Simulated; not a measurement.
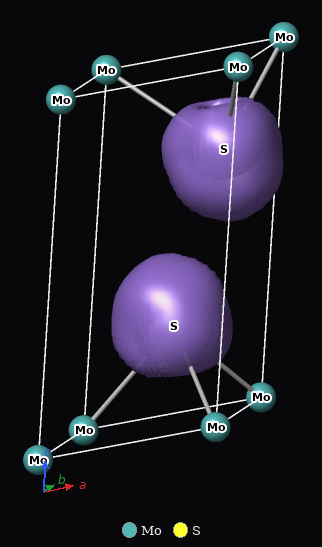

The picture shows: MoS$_{2}$. Isosurface of the electron localisation function at 0.75 (purple), seen slightly off an axis. Core shells and regions of very low density are left out. Sticks mark near contacts.

Space group P1; not relaxed (largest force 1.1 eV/Å); computed without spin polarisation; PAW files of the earlier set (soft_1).

All numbers below come from DFT PBEsol+D3(BJ), scalar-relativistic, plane waves, PAW.

In a PAW calculation such maps are meaningful between the atoms, not at the nuclei.

### Where are the electrons localised?

The surface consists of two regions wrapped around S (the valence shell of each), counted in one cell of 3 atoms. Regions shared between cells count once. Profiles from the grid: Mo–S (2.35 Å): the ELF peaks at about 0.85 in the valence shell of S, 0.8 Å from its nucleus, and is about 0.45 at the midpoint. Mo–S (2.41 Å): the ELF peaks at about 0.85 in the valence shell of S, 0.8 Å from its nucleus, and is about 0.45 at the midpoint.

Run time: the PBEsol+D3(BJ) single point behind this (3 atoms in its input) took 3.1 min of wall time on one thread of Arm Neoverse N1, with a peak memory of 0.91 GiB. The host was shared with other jobs. The program was a development build.
